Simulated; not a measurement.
## A series of single points on InP

System: InP (4 atoms in the cell).
Method: DFT LDA, scalar-relativistic, plane waves, PAW, PAW set soft_1, no spin polarisation.

The 6 runs differ only in the geometry, by a strain of the cell at fixed fractional positions. Against run 3, the strain is εzz = η. The structure derives from a Materials Project entry.

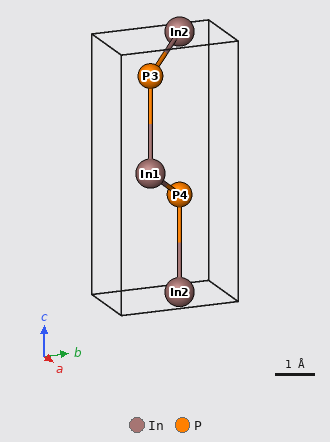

Figure 1. The structure of run 3 (ball-and-stick view of the cell of the calculation, seen slightly off an axis; atoms are numbered from 1 in the order of the input).

**Input of run 3**
```yaml
crystal:
  lattice:
    - [3.9739, 0.0, 0.0]
    - [-1.98695, 3.4414983521, 0.0]
    - [0.0, 0.0, 6.7543678583]
  atoms:
    - { symbol: In, position: [0.6666666667, 0.3333333333, 0.5003281231] }
    - { symbol: In, position: [0.3333333333, 0.6666666667, 0.0003281231] }
    - { symbol: P, position: [0.6666666667, 0.3333333333, 0.8746728769] }
    - { symbol: P, position: [0.3333333333, 0.6666666667, 0.3746728769] }
basis:
  ecutwfc: 420
kpoints:
  mp_grid: { grid: [9, 9, 4] }
hamiltonian:
  xc: lda
  pseudopotentials: { kind: paw, paw: { folder: soft_1 } }
scf:
  occupations: { method: gaussian, width: 0.05 }
output:
  forces: true
  stress: true
  eigenvalues: true
```

Command:
```bash
dft run input.yaml --threads 1 --pin off --max-ram 2048MiB --backend cpu --events-out ev --progress --plain --runs-dir out
```

Run 4 differs from it as follows:
```diff
-    - [0.0, 0.0, 6.7543678583]
+    - [0.0, 0.0, 6.8669]
```

**Results, with one run withheld**

```tsv
run	strain parameter η (%)	free energy per atom, from the lowest run given (meV)	pressure (GPa)	gap on the mesh (eV)
1	−5.0007	52.48	11.16	1.21
2	−1.6666	8.01	7.32	1.05
3	0.0000	0.00	5.76	0.89
4	1.6661	?	?	?
5	3.3331	5.53	3.23	0.56
6	5.0002	16.84	2.20	0.41
```

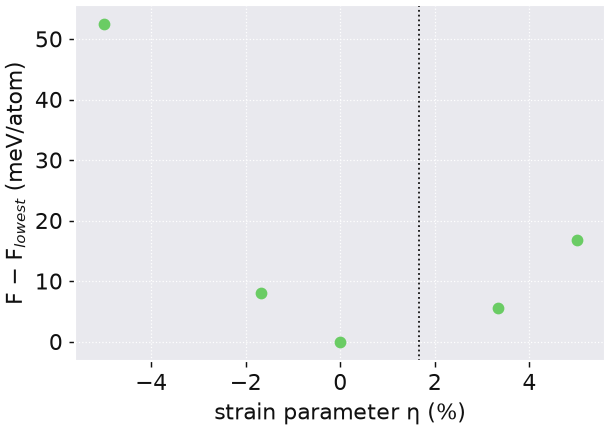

Figure 2. Free energy per atom of the runs given; the dotted line marks run 4.

Estimate the energy of run 4 from the others.

A cubic polynomial in the coordinate, fitted to the 5 runs given, misses them by at most 0.06 meV per atom. With x = η − 0.3332, it reads F = −0.72399 − 1.5253 x + 1.3431 x² − 0.045134 x³ (meV per atom). At run 4 it gives −0.48 meV per atom, and the run itself gives −0.43. The fit has its minimum at η = 0.9183 %. The gap on the mesh goes, without turning, from 1.21 eV in run 1 to 0.41 eV in run 6; run 4 has 0.72 eV. These are gaps of this functional on this mesh, which can miss the band edges; they aren't the measured gap.

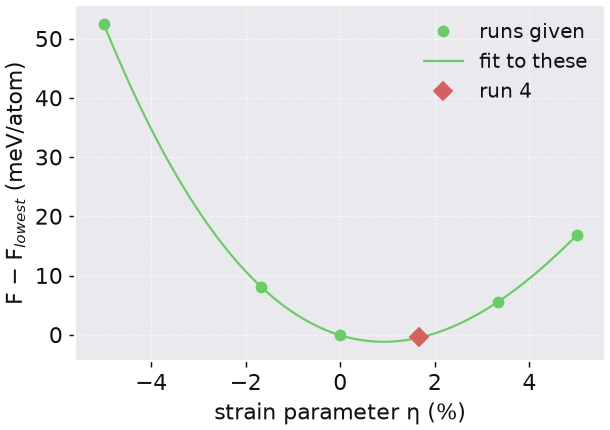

Figure 3. The fit and the withheld run.

**Output, shortened to warnings, some set-up lines, iterations and results (run 4)**
```
Warning: [file] the record states the generating functional pbe (its physics header spells it `PBE`), which answers neither for hamiltonian.xc's functional nor for the lda family's — results may be inconsistent (PPs are generated against a specific XC)
Warning: [file] the record states the generating functional pbe (its physics header spells it `PBE`), which answers neither for hamiltonian.xc's functional nor for the lda family's — results may be inconsistent (PPs are generated against a specific XC)
Basis set: ecut = 420 eV, 1823 PW (Γ)
Symmetry: 12 space group operations
k-points: 36 of 324 (time reversal used)
Initial density: superposition of atomic densities (chi_scale 0.1, normalization cell, long waves kept (reshape's long-wave potential 0.00 eV rms))
[...]
SCF iter   1: F=—  HF=-12367.629341 eV  |F-HF|=—  |Δ(HF+E_count)|=         —  Δρ=3.58e-2  dr2=1.77e0  ethr=3.10e-3  ⟨swp⟩=8.0  Hψ=4610  notcnv=0
SCF iter   2: F=—  HF=-12367.127882 eV  |F-HF|=—  |Δ(HF+E_count)|=   5.01e-1  Δρ=1.85e-2  dr2=3.42e-1  ethr=3.10e-3  ⟨swp⟩=2.9  Hψ=1545  notcnv=0
SCF iter   3: F=—  HF=-12367.044760 eV  |F-HF|=—  |Δ(HF+E_count)|=   8.31e-2  Δρ=4.44e-3  dr2=2.20e-2  ethr=9.51e-4  ⟨swp⟩=2.9  Hψ=1201  notcnv=0
SCF iter   4: F=—  HF=-12367.040784 eV  |F-HF|=—  |Δ(HF+E_count)|=   3.98e-3  Δρ=9.47e-4  dr2=1.41e-3  ethr=6.10e-5  ⟨swp⟩=3.0  Hψ=1519  notcnv=0
SCF iter   5: F=—  HF=-12367.040822 eV  |F-HF|=—  |Δ(HF+E_count)|=   3.73e-5  Δρ=3.64e-4  dr2=1.36e-4  ethr=3.90e-6  ⟨swp⟩=2.6  Hψ=1442  notcnv=0
SCF iter   6: F=—  HF=-12367.040871 eV  |F-HF|=—  |Δ(HF+E_count)|=   4.97e-5  Δρ=3.94e-5  dr2=1.35e-6  ethr=3.78e-7  ⟨swp⟩=2.4  Hψ=1121  notcnv=0
SCF iter   7: F=—  HF=-12367.040875 eV  |F-HF|=—  |Δ(HF+E_count)|=   3.88e-6  Δρ=7.44e-6  dr2=7.51e-8  ethr=2.78e-10  ⟨swp⟩=8.9  Hψ=4232  notcnv=0
SCF iter   8: F=-12367.040875 eV  HF=-12367.040875 eV  |F-HF|=1.01e-9  |Δ(HF+E_count)|=   4.95e-8  Δρ=1.44e-6  dr2=2.59e-9  ethr=2.09e-10  ⟨swp⟩=3.1  Hψ=2672  notcnv=0
SCF 1 converged in 8 iterations: F = -12367.040875 eV  dr2 = 2.59e-9
SCF converged after 8 iterations
Free energy (F): -12367.040875 eV
Harris-Foulkes:  -12367.040875 eV  (|F-HF|=1.01e-9)
Internal energy: -12367.040875 eV  (E = F + TS)
E sigma→0 (E₀):  -12367.040875 eV
Fermi energy:    8.166634 eV
--- Per-component energies (eV) ---
  E_band       = -86.646802
  E_kinetic    = 582.460852
  E_local      = -2593.599058  (includes V_loc(G=0)·N_el)
  E_nonlocal   = 728.333014
  E_hartree    = 1039.094077
  E_xc         = -430.035651
  E_vxc        = -305.773811  (∫ρ·V_xc dr)
  E_paw        = -9198.814275  (= ΣΔE_a)
  E_vpaw       = -576.256276  (= ΣTr[D̂ρ^β])
  E_aug_tail   = 0.000153  (compensation charges beyond the density's cutoff)
  E_ewald      = -2495.283759
  E_core_change = 0.803772  (= ΣΔE_core)
  E_smearing   = -0.000000  (= −TS)
  E_closure    = -0.000000  (closes the sum)
  Σ components = -12367.040875   (vs F -12367.040875, Δ=0.00e0)
--- Forces (eV/Å), atoms counted from 1 ---
  atom   1  In     0.00000000     0.00000000     0.54477089
  atom   2  In    -0.00000000    -0.00000000     0.54477089
  atom   3  P      0.00000000     0.00000000    -0.54477935
  atom   4  P     -0.00000000    -0.00000000    -0.54477935
  max |Σ_I F_I| component: 1.69e-5 eV/Å
--- Stress (GPa, compression-positive) ---
        7.222649       0.000000       0.000000
       -0.000000       7.222649      -0.000000
        0.000000      -0.000000      -1.227300
  P = ⅓ Tr σ = 4.4060 GPa (44.060 kbar)
```

Warnings of the run: the PAW datasets were made with another functional.

Cost: 6 timed runs behind this (LDA single point; inputs of 4 atoms) needed 5.6 to 6.7 s of wall time each (median 6 s), on one thread of AMD EPYC 7R43 (Zen 3). The hosts were shared with other jobs. The program was a development build.
